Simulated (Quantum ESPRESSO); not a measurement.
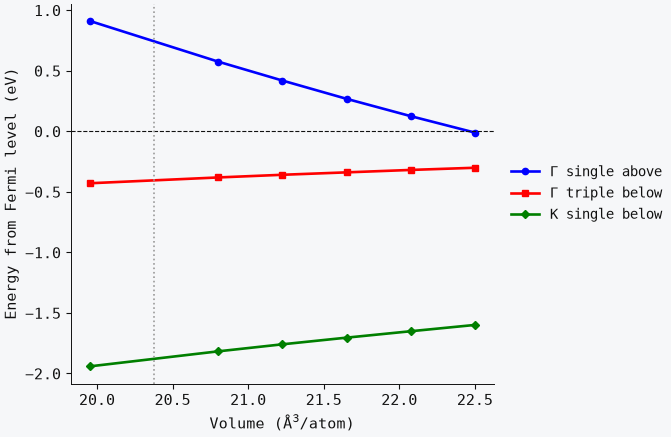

Levels at named k points against volume, from the Fermi level of each run. Each is named by its point, its degeneracy (spin aside) and its side of the Fermi level at the middle volume, where it is the nearest level on that side. One run is left out (dotted line).

System: rocksalt InP, space group Fm-3m (No. 225), 2 atoms in the primitive cell. The cell is scaled at fixed shape and fractional positions; at the middle volume, cubic a = 5.538 Å. Method: PBE, SSSP 1.3 efficiency PBE, no spin polarisation, no spin-orbit coupling, 8×8×8 k mesh, 748 eV cutoff, Fermi-Dirac smearing of 0.05 eV (Quantum ESPRESSO).

| volume | Γ single above (eV) | Γ triple below (eV) | K single below (eV) |
| --- | --- | --- | --- |
| 19.95 Å³/atom | 0.91 | −0.43 | −1.94 |
| 20.80 Å³/atom | 0.57 | −0.38 | −1.82 |
| 21.23 Å³/atom | 0.42 | −0.36 | −1.76 |
| 21.65 Å³/atom | 0.27 | −0.34 | −1.70 |
| 22.08 Å³/atom | 0.12 | −0.32 | −1.65 |
| 22.50 Å³/atom | −0.01 | −0.30 | −1.60 |

**Estimate the levels at 20.38 Å³/atom.**

Fits against the logarithm of the volume give +0.74 eV for Γ single above, −0.40 eV for Γ triple below and −1.88 eV for K single below. The run gives +0.74, −0.40 and −1.88 eV; the largest miss is under 0.01 eV.

Spin-orbit coupling is left out, which matters for In. The usual form of InP is zincblende. The Fermi level is that of this mesh and smearing. The pressure runs from 5 to −4 GPa along the series.

Timing: 7 timed runs behind this (PBE single point; inputs of 2 atoms) needed 33 to 43 s of wall time each (median 42 s), on one thread of Intel Xeon Platinum 8259CL (Skylake/Cascade Lake). Launch command of the longest: `OMP_NUM_THREADS=1 pw.x -in pw.in > pw.out`. The hosts were shared, so the times are rough. The version of Quantum ESPRESSO was 7.5.
